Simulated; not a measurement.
Run report: Si31N (charge +1), single-point calculation (part 1 of 2)

Si31N (defect cell, 32 atoms in the cell, total charge +1), computed with DFT PBE, scalar-relativistic, plane waves, PAW, spin-polarised.

The structure derives from a Materials Project entry. Figures and captions count atoms from 1; the log counts them from 0 in places.

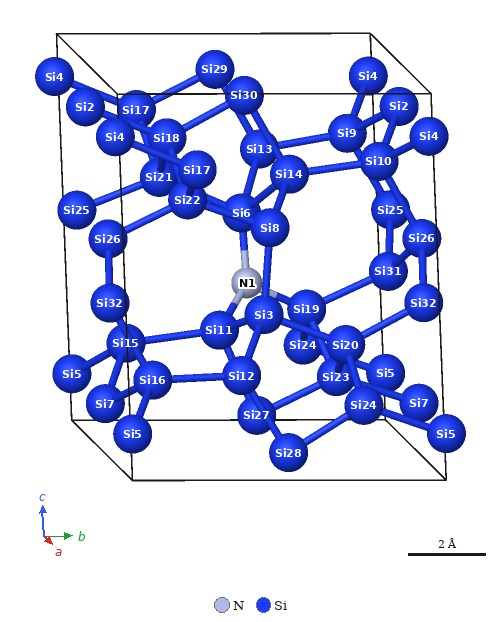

Fig. 1: The structure as given in the input (ball-and-stick view of the cell of the calculation, seen slightly off an axis; atoms are numbered from 1 in the order of the input). An atom can appear more than once, as a periodic image.

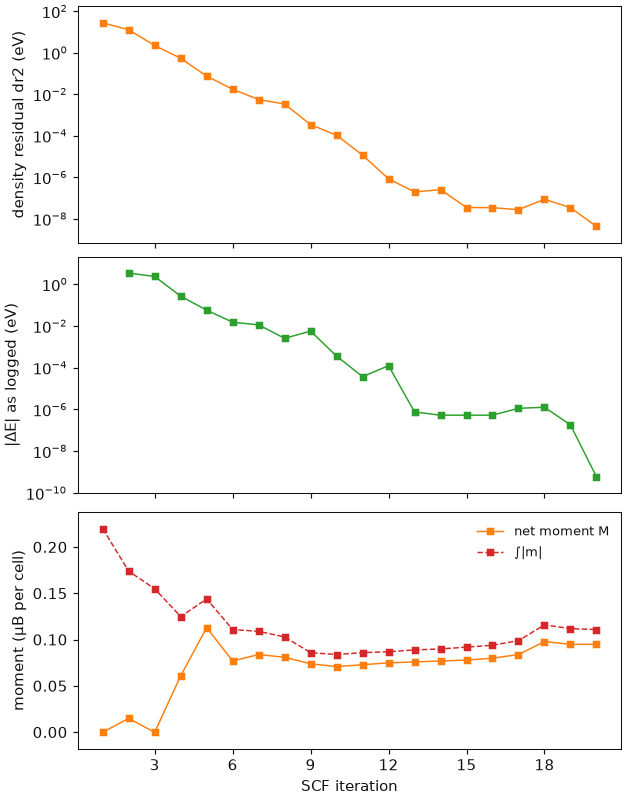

Fig. 2: Convergence of the self-consistent field: density residual dr2, size of the energy change and magnetic moment against the SCF iteration. The residual comes down, with one marked jump up, by a factor of about 3, at step 18. The net moment goes from 0.0 to 0.1 μB per cell.

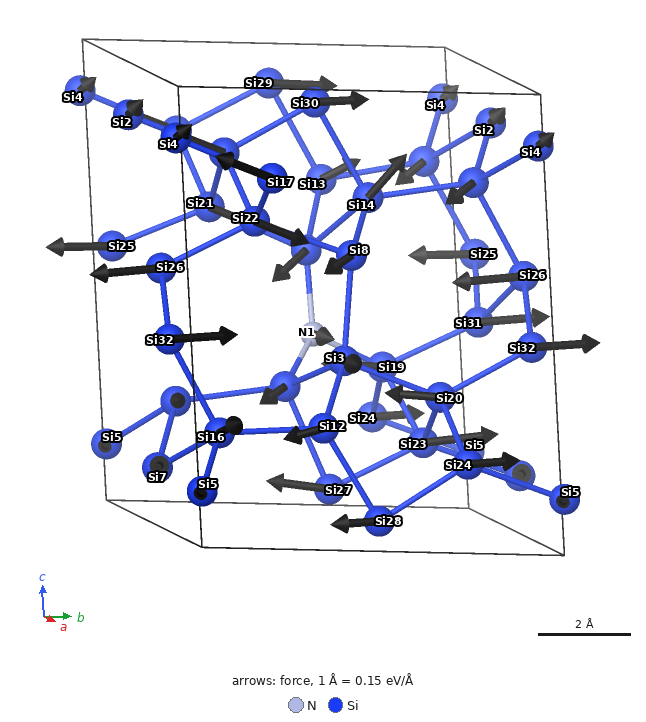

Fig. 3: Forces on the atoms as black arrows (ball-and-stick view of the cell of the calculation, seen slightly off an axis; atoms are numbered from 1 in the order of the input). The largest act on Si23, Si26 (0.25 eV/Å); Si31, Si32 (0.24 eV/Å); Si17, Si29 (0.24 eV/Å); Si25 (0.23 eV/Å), among others. 

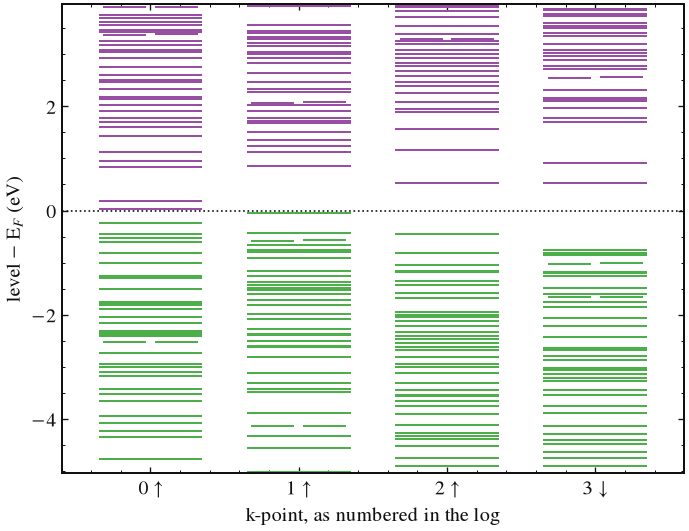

Fig. 4: Kohn–Sham levels near the Fermi level (dotted) at the few k-points that the log prints; levels within 0.02 eV of each other stand side by side. The system is metallic on the full mesh.

These pictures come from the run below.

## Input file
```yaml
crystal:
  lattice:
    - [-1.0e-06, -7.691861, 0.0]
    - [6.1674, 1.922965, 6.288814]
    - [-7.661131, 1.922965, 6.288814]
  atoms:
    - { symbol: "N", position: [0.2742890484, 0.5241509814, 0.3976304138], spin: 0.2 }
    - { symbol: Si, position: [0.4655454893, 0.9963151527, 0.8836111796] }
    - { symbol: Si, position: [0.7101362175, 0.49399219, 0.3838133952] }
    - { symbol: Si, position: [0.9735472219, 0.9933398076, 0.8854311902] }
    - { symbol: Si, position: [0.031634163, 0.0006380216, 0.1251846565] }
    - { symbol: Si, position: [0.2908821779, 0.5132348581, 0.5812280184], spin: 0.2 }
    - { symbol: Si, position: [0.5175580838, 0.0128650419, 0.1236934513] }
    - { symbol: Si, position: [0.7889174569, 0.5093833169, 0.6207031487] }
    - { symbol: Si, position: [0.1632760016, 0.8839349162, 0.7671248851] }
    - { symbol: Si, position: [0.6659542704, 0.888134088, 0.7727610619] }
    - { symbol: Si, position: [0.392699506, 0.4091245663, 0.2939266894], spin: 0.2 }
    - { symbol: Si, position: [0.8882718885, 0.3819177199, 0.2537093364], spin: 0.2 }
    - { symbol: Si, position: [0.0991602352, 0.6140791271, 0.7168082767] }
    - { symbol: Si, position: [0.5833049502, 0.616287557, 0.7269730698] }
    - { symbol: Si, position: [0.3277763105, 0.1216735143, 0.2502946157] }
    - { symbol: Si, position: [0.8284281656, 0.1092945762, 0.2328529144] }
    - { symbol: Si, position: [0.0228918958, 0.241115579, 0.8074543687] }
    - { symbol: Si, position: [0.5110681014, 0.2438980232, 0.8104084439] }
    - { symbol: Si, position: [0.271895057, 0.7122860704, 0.3293154705], spin: 0.2 }
    - { symbol: Si, position: [0.7656166877, 0.7404565507, 0.314556259] }
    - { symbol: Si, position: [0.2397046321, 0.2649789158, 0.6655240458] }
    - { symbol: Si, position: [0.7398201226, 0.2594066831, 0.6853752955] }
    - { symbol: Si, position: [0.4839224222, 0.7588219581, 0.1874747925] }
    - { symbol: Si, position: [0.9974259434, 0.7475653536, 0.1932974339] }
    - { symbol: Si, position: [0.1452927188, 0.0157980522, 0.5664335613] }
    - { symbol: Si, position: [0.6457032754, 0.0185024101, 0.5699057091] }
    - { symbol: Si, position: [0.3886135504, 0.5180724299, 0.0727863488] }
    - { symbol: Si, position: [0.893339046, 0.5210553391, 0.0549710499] }
    - { symbol: Si, position: [0.1059182211, 0.4809893457, 0.9240613689] }
    - { symbol: Si, position: [0.5925710426, 0.4807948522, 0.9325571239] }
    - { symbol: Si, position: [0.3509490751, 0.9626545781, 0.4388996607] }
    - { symbol: Si, position: [0.8514741868, 0.9782988154, 0.4359346082] }
magnetization:
  spin_polarized: true
total_charge: 1
basis:
  ecutwfc: 420
  fft_grid_basis: typed
kpoints:
  mp_grid: { grid: [2, 2, 1] }
hamiltonian:
  xc: pbe
  pseudopotentials: { kind: paw }
scf:
  occupations: { method: gaussian, width: 0.05 }
output:
  forces: true
  stress: false
  eigenvalues: true
  bader: true
  write_density: true
  volumetric_format: npy
  populations: true
```

Launched with:
```bash
dft run input.yaml --threads 4 --pin off --max-ram 10240MiB --backend cpu --events-out ev --progress --plain --runs-dir out
```

## Output
```
Engine: dft, aarch64-unknown-linux-gnu
Pseudopotentials: kind: paw
Pseudopotential: N, paw, valence charge 5, recommended cutoff 420 eV (normal), N.paw
Pseudopotential: Si, paw, valence charge 4, recommended cutoff 420 eV (normal), Si.paw
Functional definition: PBE
  parameter kappa = 0.804
  parameter beta = 0.06672455060314922
  exchange = pbe_x(kappa = kappa, mu = beta*pi^2/3)
  correlation = pbe_c(beta = beta)
Crystal: 32 atoms, lattice volume = 668.923 Å³
Basis set: ecut = 420 eV, 13067 PW (Γ), exchange–correlation on 108×128×144 points (8 copies of the dense FFT grid, shifted against one another)
Bands: 97, of which v1, the nominal top of the filled ones, is band 64 counted from 1 (63 counted from 0)
Symmetry: 1 space group operations
Space group: P1 (ITA 1), of the structure as read, at distance tolerance 8.7e-5 Å
Magnetic group: BNS 1.1 (UNI 1), of the structure as read, at distance tolerance 8.7e-5 Å
k-points: 4
Non-local potential: N, projectors of the file, l = 0: 2, l = 1: 2, l = 2: 1
Non-local potential: Si, projectors of the file, l = 0: 2, l = 1: 2, l = 2: 2
PAW form: soft (Blöchl's): semilocal exchange-correlation on the pseudo side does not see the compensation charge
PAW one-centre angular grid: N, 110 points (default); XC on 64 Gauss nodes
PAW one-centre angular grid: Si, 110 points (default); XC on 64 Gauss nodes
Initial density: superposition of atomic densities (chi_scale 0.1, normalization cell, long waves kept (reshape's long-wave potential 0.41 eV rms))
Starting moments: Σ|m| = 1 μB on 5 of 32 sites
Initial wavefunctions: pseudopotential atomic-orbital guess
Functional: x = pbe(κ = 0.804, μ = 0.2195149727645171), c = pbe(β = 0.06672455060314922)
```

Time and hardware: the run behind this (32 atoms in its input) took 2.5 min (wall time) on 4 threads of Arm Neoverse V1, with a peak memory of 1.9 GiB. The host was shared, and the program was a development build.
